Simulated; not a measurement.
Consider HfTa₁₄ (cell with a defect).

```
CELL_PARAMETERS angstrom
6.63812 0.00000 0.00000
0.00000 6.63812 0.00000
0.00000 0.00000 6.63812
ATOMIC_POSITIONS crystal
Hf 0.22551 0.22551 0.22551
Ta 0.51138 0.99692 0.99692
Ta 0.99692 0.51138 0.99692
Ta 0.99692 0.99692 0.51138
Ta 0.50303 0.50303 0.99855
Ta 0.50303 0.99855 0.50303
Ta 0.75357 0.25291 0.25291
Ta 0.99855 0.50303 0.50303
Ta 0.25291 0.75357 0.25291
Ta 0.25291 0.25291 0.75357
Ta 0.49827 0.49827 0.49827
Ta 0.75189 0.75189 0.25615
Ta 0.75189 0.25615 0.75189
Ta 0.25615 0.75189 0.75189
Ta 0.74707 0.74707 0.74707
```

Theory: DFT PBE, scalar-relativistic, plane waves, PAW.

**Predict the valence pseudo-density and electron localisation function between the atoms.**

Ta–Ta (2.82 Å): ρ at the midpoint is about 0.34 e/Å³; the ELF is about 0.35 at the midpoint.
Hf–Ta (2.86 Å): ρ is about 0.28 e/Å³ halfway; the ELF is about 0.25 at the midpoint: no shared electron pair shows on this line.
Ta–Ta (2.86 Å): ρ at the midpoint is about 0.31 e/Å³; the ELF is about 0.30 at the midpoint.
Ta–Ta (2.89 Å): the density is about 0.31 e/Å³ at the midpoint; the ELF is about 0.35 at the midpoint.

**Does the calculation give a band gap?**

It has no gap at the Fermi level at this level of theory.

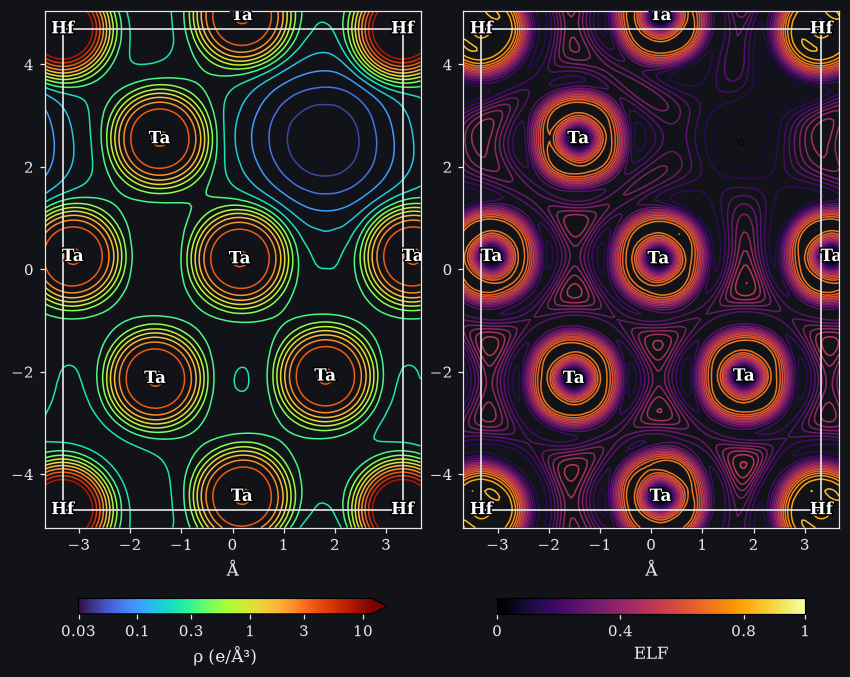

Computed valence pseudo-density and electron localisation function on the (011̄) plane of the calculation cell, in this order. 

In a PAW calculation such maps are meaningful between the atoms, not at the nuclei.

Timing: a run of the PBE relaxation behind this (15 atoms in its input) took 48 s (wall time) on 4 threads of Intel Xeon Platinum 8559C (Emerald Rapids), with a peak memory of 1.1 GiB. Command: `dft run input.yaml --threads 4 --pin off --max-ram 8192MiB --backend cpu --events-out ev --progress --plain --runs-dir out`. The host was shared, so the time is rough. The program was a development build.
